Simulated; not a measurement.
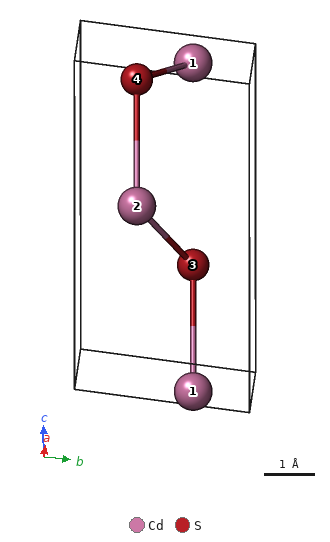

*The structure (ball-and-stick view of the cell of the calculation, seen at an oblique angle; atoms are numbered from 1 in the order of the input).*

## CdS: band-structure calculation

- system: CdS (4 atoms in the cell)
- method: DFT, PBE, all-electron LAPW, scalar-relativistic, no spin polarisation

The structure derives from an entry of the Crystallography Open Database. It belongs to a series of runs on one base structure; here: equal xy, yz and zx shear strains of -1 %. Figures and captions count atoms from 1; the log counts them from 0 in places.

### Output
```
LAPW: plane waves up to 8.174 Å⁻¹, error target 1.0e-3 eV per atom; small_component_spin mean_spin; S in spheres of 1.080 Å, 14 of its electrons in bands, Dirac shells []; Cd in spheres of 1.410 Å, 20 of its electrons in bands, Dirac shells [] (how accurate: hamiltonian.pseudopotentials.lapw.basis_error, Limitations)
Engine: dft, aarch64-unknown-linux-gnu
Pseudopotentials: kind: all_electron
Pseudopotential: Cd, LAPW, valence charge 20, lapw/all_electron/scalar/gaussian/Cd, Koelling and Harmon's equation, gaussian nucleus
Pseudopotential: S, LAPW, valence charge 14, lapw/all_electron/scalar/gaussian/S, Koelling and Harmon's equation, gaussian nucleus
Functional definition: PBE
  parameter kappa = 0.804
  parameter beta = 0.06672455060314922
  exchange = pbe_x(kappa = kappa, mu = beta*pi^2/3)
  correlation = pbe_c(beta = beta)
Crystal: 4 atoms, lattice volume = 99.919 Å³
Basis set: ecut = 254.58288454254074 eV, 935 PW (Γ), exchange–correlation at level 2
Bands: 41, of which v1, the nominal top of the filled ones, is band 34 counted from 1 (33 counted from 0)
Symmetry: 1 space group operations
Space group: P1 (ITA 1), of the structure as read, at distance tolerance 4.6e-5 Å
k-points: 99 of 196 (time reversal used)
Non-local potential: Cd, projectors of the file, none
Non-local potential: S, projectors of the file, none
Initial density: superposition of atomic densities (chi_scale 0.1, normalization cell, long waves kept (reshape's long-wave potential 0.00 eV rms))
Initial wavefunctions: plane waves of lowest kinetic energy (no species holds an atomic orbital)
Functional: x = pbe(κ = 0.804, μ = 0.2195149727645171), c = pbe(β = 0.06672455060314922)
iter 1 solved again at ethr=4.38e-3 eV; its pass at ethr=1.00e-1 eV (dr2=2.98e0 eV) is discarded
SCF iter   1: F=—  HF=-326199.902749 eV  |F-HF|=—  |Δ(HF+E_count)|=         —  Δρ=3.83e-2  dr2=2.98e0  ethr=4.38e-3  ⟨swp⟩=2.0  Hψ=27703  notcnv=0
preconditioner: auto → Resta (q_TF=auto, 2.559 Å⁻¹)  ε∞=4.7  [insulator: Δε(μ)=1.770 eV  Ē_g=11.597 eV  σ=0.010 eV  W_gap=1.00  n_scr=30 (ndim 8)  ℏωp=22.3 eV  f_vac=0.140  D(μ)=0.00/eV (n_scr^D=0)  ε∞_Penn≈4.7]
SCF iter   2: F=—  HF=-326198.903427 eV  |F-HF|=—  |Δ(HF+E_count)|=   9.99e-1  Δρ=1.59e-2  dr2=4.73e-1  ethr=4.38e-3  ⟨swp⟩=3.0  Hψ=12018  notcnv=0
SCF iter   3: F=—  HF=-326198.817679 eV  |F-HF|=—  |Δ(HF+E_count)|=   8.57e-2  Δρ=8.03e-3  dr2=1.15e-1  ethr=6.95e-4  ⟨swp⟩=2.0  Hψ=11788  notcnv=0
iter 4 solved again at ethr=1.17e-5 eV; its pass at ethr=1.69e-4 eV (dr2=7.95e-3 eV) is discarded
SCF iter   4: F=—  HF=-326198.809308 eV  |F-HF|=—  |Δ(HF+E_count)|=         —  Δρ=2.51e-3  dr2=7.91e-3  ethr=1.17e-5  ⟨swp⟩=2.0  Hψ=20808  notcnv=0
the basis was enlarged: its passes take 140.3 KiB over the memory plan, 1 of 1 planned eigensolver slots
SCF iter   5: F=—  HF=-326198.808776 eV  |F-HF|=—  |Δ(HF+E_count)|=   5.32e-4  Δρ=7.92e-4  dr2=6.72e-4  ethr=1.16e-5  ⟨swp⟩=2.3  Hψ=11848  notcnv=0
SCF iter   6: F=—  HF=-326198.810077 eV  |F-HF|=—  |Δ(HF+E_count)|=   1.30e-3  Δρ=2.64e-4  dr2=1.08e-4  ethr=9.88e-7  ⟨swp⟩=3.0  Hψ=12542  notcnv=0
SCF iter   7: F=—  HF=-326198.810396 eV  |F-HF|=—  |Δ(HF+E_count)|=   3.18e-4  Δρ=5.99e-5  dr2=7.11e-6  ethr=1.59e-7  ⟨swp⟩=3.0  Hψ=12996  notcnv=0
SCF iter   8: F=—  HF=-326198.810420 eV  |F-HF|=—  |Δ(HF+E_count)|=   2.39e-5  Δρ=1.98e-5  dr2=7.66e-7  ethr=1.04e-8  ⟨swp⟩=3.0  Hψ=12567  notcnv=0
SCF iter   9: F=—  HF=-326198.810421 eV  |F-HF|=—  |Δ(HF+E_count)|=   1.04e-6  Δρ=3.52e-6  dr2=1.88e-8  ethr=1.13e-9  ⟨swp⟩=3.0  Hψ=12428  notcnv=0
SCF iter  10: F=-326198.810421 eV  HF=-326198.810421 eV  |F-HF|=1.32e-8  |Δ(HF+E_count)|=   1.23e-8  Δρ=2.04e-6  dr2=6.11e-9  ethr=2.76e-11  ⟨swp⟩=3.0  Hψ=12640  notcnv=0
SCF 1 converged in 10 iterations: F = -326198.810421 eV  dr2 = 6.11e-9
```

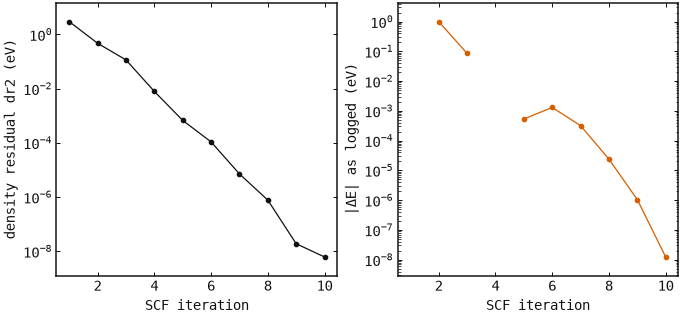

*Convergence of the self-consistent field: density residual dr2 and size of the energy change against the SCF iteration.*

The residual falls at every step.

```
NSCF: frozen V_eff on 41 k-points
SCF converged after 10 iterations
Free energy (F): -326198.810421 eV
Harris-Foulkes:  -326198.810421 eV  (|F-HF|=1.32e-8)
Internal energy: -326198.810421 eV  (E = F + TS)
E sigma→0 (E₀):  -326198.810421 eV
Fermi energy:    8.261412 eV
--- Per-component energies (eV) ---
  E_band       = -3460.519736
  E_kinetic    = 340778.381661
  E_xc         = -9816.556895
  E_electrostatic = -657160.635186  (all electrons and nuclei)
  E_smearing   = -0.000000  (= −TS)
  E_closure    = 0.000000  (closes the sum)
  E_atoms      = -326186.558096  (free atoms, spherical and without spin; not in F)
  Σ components = -326198.810421   (vs F -326198.810421, Δ=0.00e0)
  Basis errors (estimates in eV, not in F): energy 4.5e-4 per atom: plane waves 4.1e-4 (2.4e-4 summed), levels above the bands 4.3e-274, relativity 5.6e-8, radial functions 3.8e-5, core shells 3.3e-7; eigenvalues (radial functions only) 1.3e-6; not estimated: angular momenta, meshes, grids; target (lapw.basis_error) 1.0e-3; muffin-tin radii S 1.080 Å, Cd 1.410 Å
--- Forces (eV/Å), atoms counted from 1 ---
  atom   1  Cd     0.11029962     0.04447865     0.26298035
  atom   2  Cd    -0.02315177     0.04255985     0.26140559
  atom   3  S      0.03492647    -0.04255004    -0.26095485
  atom   4  S     -0.12207389    -0.04448800    -0.26342818
  max |Σ_I F_I| component: 2.91e-6 eV/Å
--- Stress (GPa, compression-positive) ---
        3.327476       0.431333       0.236979
        0.431333       3.321712       0.236882
        0.236979       0.236882       1.066226
  P = ⅓ Tr σ = 2.5718 GPa (25.718 kbar)
--- Band table (eV; the first three rows and the last of 99) ---
  k-point 0: bands = ["-196.8045", "-196.8043", "-141.5820", "-141.5816", "-141.5809", "-141.5803", "-141.5731", "-141.5727", "-93.6495", "-93.6487", "-54.7227", "-54.7222", "-54.7196", "-54.7190", "-54.7188", "-54.7175", "-4.6891", "-4.2766", "-0.0629", "-0.0577", "0.0049", "0.0096", "0.0158", "0.3806", "0.3824", "0.4717", "0.4719", "0.8203", "3.4274", "6.9284", "6.9565", "7.5911", "7.6228", "7.6593", "8.8633", "10.3643", "14.0748", "14.1618", "14.3808", "15.1097", "15.1715"]
  k-point 1: bands = ["-196.8045", "-196.8043", "-141.5820", "-141.5816", "-141.5809", "-141.5803", "-141.5731", "-141.5727", "-93.6495", "-93.6487", "-54.7226", "-54.7223", "-54.7196", "-54.7190", "-54.7188", "-54.7175", "-4.6273", "-4.3347", "-0.0557", "-0.0509", "-0.0049", "-0.0020", "0.0572", "0.3965", "0.3978", "0.4609", "0.4612", "0.5732", "4.0089", "6.6344", "7.0250", "7.0533", "7.5158", "7.5453", "9.7272", "10.4476", "13.8797", "14.1364", "14.2280", "14.6611", "14.8404"]
  k-point 2: bands = ["-196.8045", "-196.8043", "-141.5820", "-141.5816", "-141.5809", "-141.5803", "-141.5731", "-141.5727", "-93.6495", "-93.6487", "-54.7225", "-54.7224", "-54.7196", "-54.7190", "-54.7188", "-54.7175", "-4.4798", "-4.4788", "-0.0384", "-0.0348", "-0.0265", "-0.0248", "0.2323", "0.2329", "0.4292", "0.4295", "0.4338", "0.4344", "5.2501", "5.2506", "7.2546", "7.2688", "7.2902", "7.3041", "10.4579", "10.4594", "13.7484", "13.7505", "14.3735", "14.4111", "14.4773"]
  k-point 98: bands = ["-196.8045", "-196.8043", "-141.5820", "-141.5816", "-141.5809", "-141.5803", "-141.5731", "-141.5727", "-93.6495", "-93.6487", "-54.7227", "-54.7224", "-54.7197", "-54.7193", "-54.7190", "-54.7177", "-4.2984", "-4.1625", "0.0773", "0.1028", "0.1848", "0.1924", "0.3191", "0.3353", "0.4239", "0.4462", "0.5748", "0.9152", "3.7947", "4.3394", "5.4698", "5.7212", "6.4164", "6.8309", "11.4109", "12.2151", "13.0169", "13.5446", "14.4693", "14.9118", "15.6524"]
```

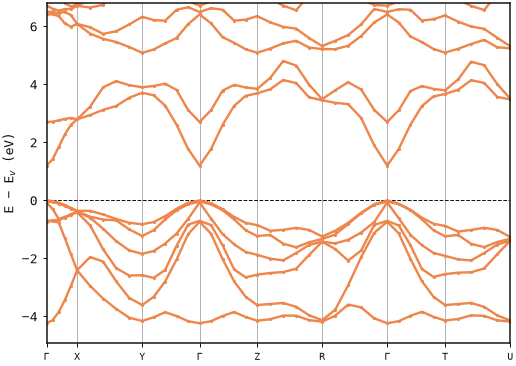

*Band structure along Γ–X–Y–Γ–Z–R–Γ–T–U, with energies from the valence-band top.*

There is a gap of 1.20 eV on this path, direct, at Γ.

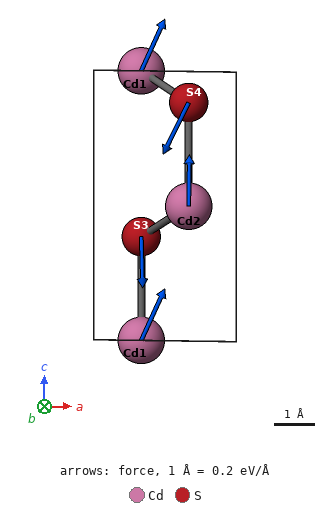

*Forces on the atoms as blue arrows (ball-and-stick view of the cell of the calculation, along the b axis; atoms are numbered from 1 in the order of the input).*

The largest act on S4 (0.29 eV/Å); Cd1 (0.29 eV/Å); S3 (0.27 eV/Å); Cd2 (0.27 eV/Å). The geometry is not a stationary point of this energy.

The run was set up as follows.

### The input
```yaml
crystal:
  lattice:
    - [4.1347992034, -0.020673996, -0.020673996]
    - [-2.0853038074, 3.5911781477, -0.0075672077]
    - [-0.033745, -0.033745, 6.749]
  atoms:
    - { symbol: Cd, position: [0.3333333333, 0.6666666667, 0.0] }
    - { symbol: Cd, position: [0.6666666667, 0.3333333333, 0.5] }
    - { symbol: S, position: [0.3333333333, 0.6666666667, 0.385] }
    - { symbol: S, position: [0.6666666667, 0.3333333333, 0.885] }
kpoints:
  mp_grid: { grid: [7, 7, 4] }
  band_path:
    path:
      - [0.0, 0.0, 0.0]
      - [0.0, 0.0, 0.5]
      - [-0.5, 0.5, 0.0]
      - [0.0, 0.0, 0.0]
      - [0.0, -0.5, 0.0]
      - [-0.5, 0.0, 0.5]
      - [0.0, 0.0, 0.0]
      - [-0.5, 0.0, 0.0]
      - [0.0, -0.5, 0.5]
    npoints: 5
scf:
  occupations: { method: fermi_dirac, width: 0.01 }
hamiltonian:
  xc: pbe
  pseudopotentials: { kind: all_electron, lapw: { basis_error: 0.001 } }
output:
  forces: true
  stress: true
  eigenvalues: true
```

Launch command:
```bash
dft run input.yaml --threads 1 --pin off --max-ram 4096MiB --backend cpu --events-out ev --progress --plain --runs-dir out
```

### Summary

- outcome: converged
- space group (tolerance 0.01 Å): P1 (1)
- electrons in bands (core shells apart): 68
- free energy: −326198.8104 eV
- Fermi energy: 8.261 eV
- gap on the k-point mesh: 1.20 eV
- pressure: 2.57 GPa
- largest force (length of the vector): 0.294 eV/Å
- hardware: 1 thread of Arm Neoverse V2, 24 GiB of memory available, shared host
- wall time: 2.5 min
- peak memory: 0.7 GiB
